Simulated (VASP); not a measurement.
# Energy of TiOs along an even scaling of the cell

System: TiOs (Pm-3m, 2 atoms in the cell).
Method: Kohn-Sham DFT of a periodic cell, PBE, VASP PAW PBE potentials, recommended, no spin polarisation (VASP 6.6.1).

The 7 runs differ only in the geometry, by an even scaling of the cell at fixed fractional positions. The structure derives from an entry of the Crystallography Open Database.

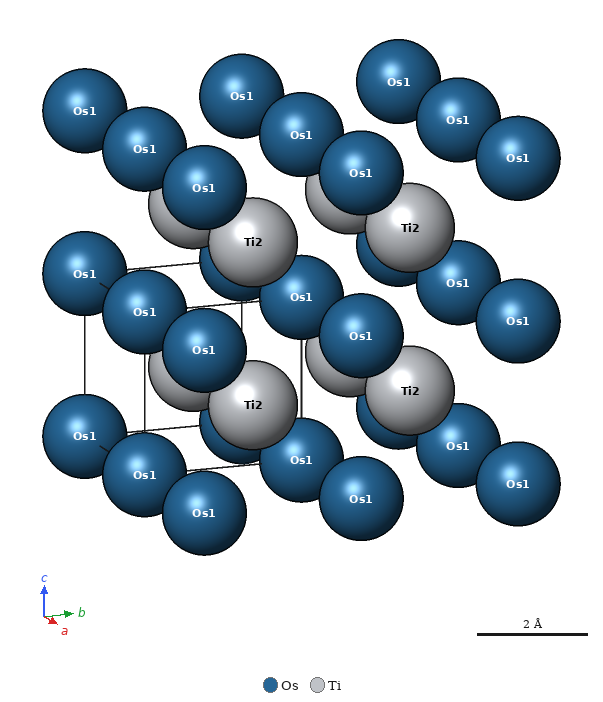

Figure 1. The structure of run 4 (spheres-only view of the cell of the calculation, repeated 2 × 2 × 2, seen slightly off an axis; atoms are numbered from 1 in the order of the input).

### INCAR of run 4
```
ALGO     = Normal         # electronic algorithm
EDIFF    = 1E-7           # SCF threshold, eV
ENCUT    = 520            # plane-wave cutoff, eV
GGA      = PE             # functional
ISIF     = 2              # what is computed and relaxed
ISMEAR   = -1             # smearing method
LASPH    = True           # aspherical terms in the spheres
LCHARG   = True           # write CHGCAR
LELF     = True           # ELF
LREAL    = False          # projectors in reciprocal space
LVHAR    = True         
LWAVE    = False          # write WAVECAR
NBANDS   = 17             # bands
NELM     = 60             # most SCF steps
PREC     = Accurate       # precision mode
SIGMA    = 0.05           # smearing width, eV
```

### KPOINTS of run 4
```
k-points
0
Gamma
  9 9 9
```

### POSCAR of run 4
```
TiOs
1.0
    3.0800000000      0.0000000000      0.0000000000
    0.0000000000      3.0800000000      0.0000000000
    0.0000000000      0.0000000000      3.0800000000
Os Ti
1 1
Direct
    0.0000000000      0.0000000000      0.0000000000
    0.5000000000      0.5000000000      0.5000000000
```

Command:
```bash
cat potpaw_PBE.64/Os/POTCAR potpaw_PBE.64/Ti_sv/POTCAR > POTCAR
mpirun -np 1 vasp_std > vasp.out
```

Run 2 has the same physical settings and fractional positions; its lattice vectors (Å) are:
```
   3.038373    0.000000    0.000000
   0.000000    3.038373    0.000000
   0.000000    0.000000    3.038373
```

### Results, with one run withheld

```csv
run,volume per atom (Å³),"free energy per atom, from the lowest run given (meV)",pressure (GPa)
1,13.733,69.35,21.99
2,14.025,?,?
3,14.317,13.38,8.99
4,14.609,1.92,3.48
5,14.901,0.00,−1.49
6,15.193,6.67,−5.96
7,15.486,21.10,−9.99
```

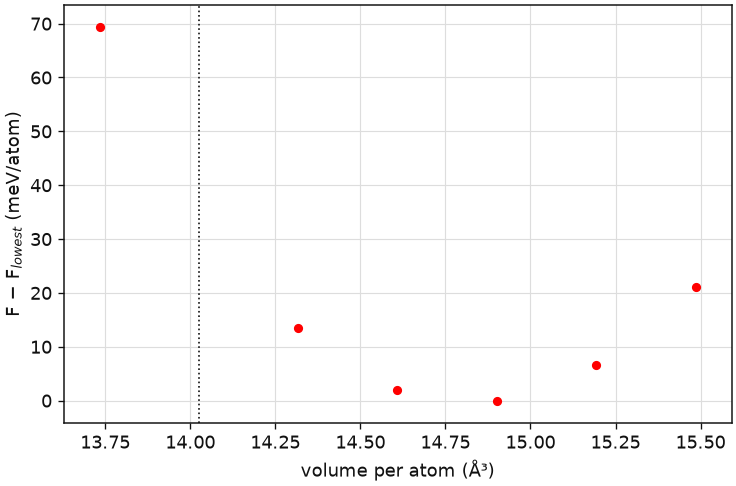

Figure 2. Free energy per atom of the runs given; the dotted line marks run 2.

What should run 2 give?

A cubic polynomial in V^(−2/3) (the Birch–Murnaghan form), fitted to the 6 runs given, misses them by under 0.01 meV per atom. With x = V^(−2/3) − 0.16674 Å⁻², it reads F = 0.51321 + 1809.8 x + 9.3474e+05 x² + 1.1105e+06 x³ (meV per atom). At run 2 it gives 35.45 meV per atom, and the run itself gives 35.45. The slope of the fit gives a pressure −dF/dV of 15.24 GPa there, and the run prints 15.14 GPa. The two needn't agree exactly: the fit is approximate, and the printed stress carries an error of its own. The fit has its minimum at 14.816 Å³ per atom, where V d²F/dV² gives 246 GPa: the bulk modulus at this level, since symmetry fixes the shape and the positions.

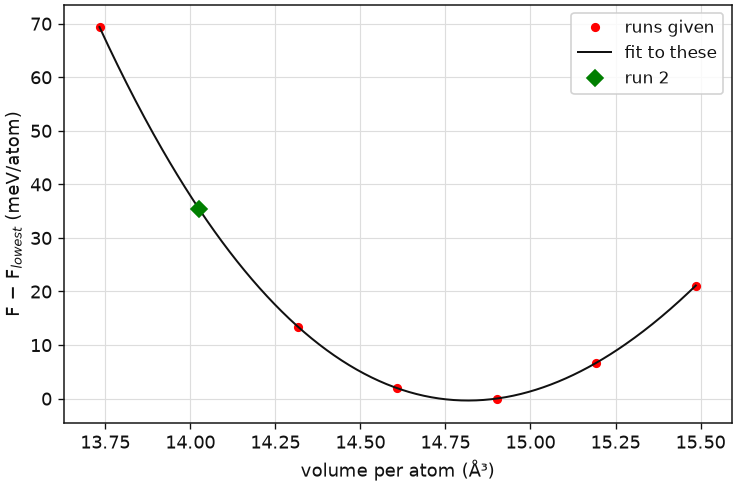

Figure 3. The fit and the withheld run.

### OSZICAR and lines of OUTCAR (run 2)
```
N       E                     dE             d eps       ncg     rms          rms(c)
DAV:   1     0.185910027568E+03    0.18591E+03   -0.10447E+04  1206   0.137E+03
DAV:   2    -0.596904347791E+01   -0.19188E+03   -0.18331E+03  1280   0.396E+02
DAV:   3    -0.216109170898E+02   -0.15642E+02   -0.15402E+02  1769   0.103E+02
DAV:   4    -0.223200017975E+02   -0.70908E+00   -0.70602E+00  1518   0.171E+01
DAV:   5    -0.223467086524E+02   -0.26707E-01   -0.26701E-01  1486   0.275E+00    0.166E+01
DAV:   6    -0.211118644462E+02    0.12348E+01   -0.84452E+00  1260   0.310E+01    0.107E+01
DAV:   7    -0.206256989185E+02    0.48617E+00   -0.46591E+00  1686   0.170E+01    0.465E+00
DAV:   8    -0.204405694287E+02    0.18513E+00   -0.10243E+00  1253   0.103E+01    0.143E+00
DAV:   9    -0.204400108043E+02    0.55862E-03   -0.10445E-01  1387   0.404E+00    0.473E-01
DAV:  10    -0.204402861785E+02   -0.27537E-03   -0.92701E-03  1694   0.878E-01    0.162E-01
DAV:  11    -0.204403637751E+02   -0.77597E-04   -0.79114E-04  1351   0.263E-01    0.244E-02
DAV:  12    -0.204403505645E+02    0.13211E-04   -0.43363E-05  1425   0.484E-02    0.129E-02
DAV:  13    -0.204403506344E+02   -0.69907E-07   -0.41197E-06  1227   0.184E-02    0.532E-03
DAV:  14    -0.204403512132E+02   -0.57881E-06   -0.20335E-06  1298   0.142E-02    0.174E-03
DAV:  15    -0.204403511698E+02    0.43404E-07   -0.19524E-07   835   0.472E-03
   1 F= -.20440351E+02 E0= -.20437739E+02  d E =-.522476E-02
[... from OUTCAR:]
  free energy    TOTEN  =       -20.44035117 eV
  energy without entropy =      -20.43512641  energy(sigma->0) =      -20.43773879
 E-fermi :   9.9392     XC(G=0): -13.3212     alpha+bet :-17.6589
  free  energy   TOTEN  =       -20.4403511698 eV
  energy  without entropy=      -20.4351264053  energy(sigma->0) =      -20.43773879
```

Notes: Spin–orbit coupling is left out, which matters for Os.

Wall times with 2 atoms in the input: PBE equation of state (6 runs), 10 to 18 s each; PBE single point, 15 s. They ran on one MPI rank of Intel Xeon Platinum 8488C (Sapphire Rapids). Each time covers all that its run computed. The hosts were shared with other jobs, which can slow a run.
